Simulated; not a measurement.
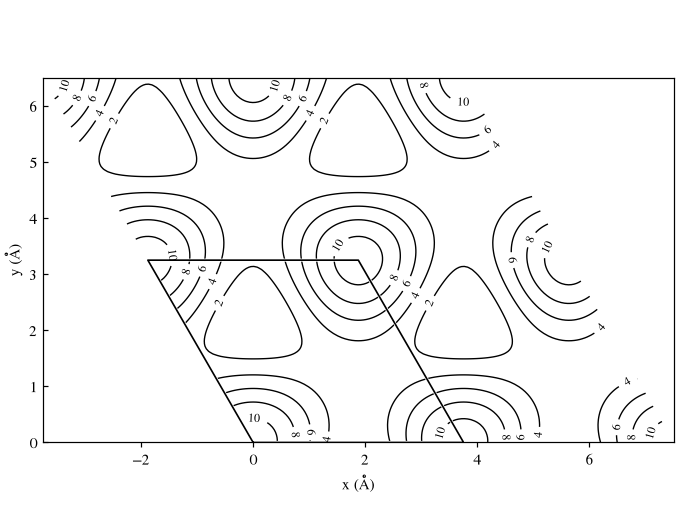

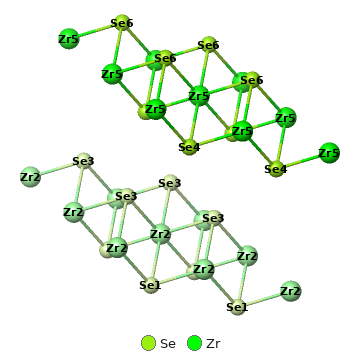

Energy landscape of a bilayer of two ZrSe₂ sheets (1T type) (6 atoms in the cell). The upper layer of a bilayer is slid over the lower one; relaxed at each slide: nothing; the origin of the map has Se4 above Se3; the distance between the facing planes is held at 3.11 Å. Places are given modulo a cell vector. The map is drawn in real space over the plane of the slide. The scan uses a 6 × 6 grid; 10 points were computed and 26 follow by symmetry. All energies are given in meV/Å² relative to the lowest grid point. At a held distance the lowest stacking need not be the one that binds best once the distance relaxes. Theory: DFT PBE+D3(BJ), scalar-relativistic, plane waves, PAW. Settings: cutoff 420 eV, k-mesh 9×9×1, gaussian smearing 0.05 eV, no spin polarisation.

In the figure: contour lines labelled in meV/Å², the outline of one cell of the 2 × 2 shown. Between grid points the surface is interpolated. The second picture is the structure at the lowest point; the lower layer is drawn fainter.

Describe this landscape.

The lowest grid point is at (2/6, 4/6) of the cell vectors. The highest grid point, (0/6, 0/6) of the cell vectors, lies 11.2 meV/Å² above the lowest. Facing atoms of the upper layer at the lowest point: Se above Se of a deeper plane, the Zr behind them above Zr; at the highest: Se above Se, the Zr behind them above Se.

The values on the grid:

```csv
"second ↓, first →",0/6,1/6,2/6,3/6,4/6,5/6
5/6,8.8,5.0,1.4,1.4,5.0,8.8
4/6,4.4,1.4,0.0,1.4,4.4,5.9
3/6,2.2,1.4,1.4,2.2,3.2,3.2
2/6,4.4,5.0,4.4,3.2,2.6,3.2
1/6,8.8,8.8,5.9,3.2,3.2,5.9
0/6,11.2,8.8,4.4,2.2,4.4,8.8
```

The input of one point:

```yaml
crystal:
  lattice:
    - [3.7546299698, 0.0, 0.0]
    - [-1.8773149849, 3.2516049357, 0.0]
    - [0.0, 0.0, 23.87521608]
  atoms:
    - { symbol: Se, position: [0.6666666667, 0.3333333333, 0.1884799696] }
    - { symbol: Zr, position: [0.0, 0.0, 0.2552355547] }
    - { symbol: Se, position: [0.3333333333, 0.6666666667, 0.3219911399] }
    - { symbol: Se, position: [0.6666666667, 1.3333333333, 0.452251741] }
    - { symbol: Zr, position: [0.0, 1.0, 0.5190073262] }
    - { symbol: Se, position: [0.3333333333, 1.6666666667, 0.5857629113] }
basis:
  ecutwfc: 420
kpoints:
  mp_grid: { grid: [9, 9, 1] }
hamiltonian:
  xc: pbe
  pseudopotentials: { kind: paw, paw: { folder: soft_1 } }
  dispersion: d3bj
scf:
  occupations: { method: gaussian, width: 0.05 }
output:
  forces: true
  eigenvalues: true
efield:
  axis: 3
  dipole_correction: true
  ramp_width: 0.04
```

Each point was launched as `dft run input.yaml --threads 2 --pin off --max-ram 6144MiB --backend cpu --events-out ev --progress --plain --runs-dir out`. The whole map (10 points run) took 3.9 min on 2 threads of Arm Neoverse V1, with other jobs on the host.
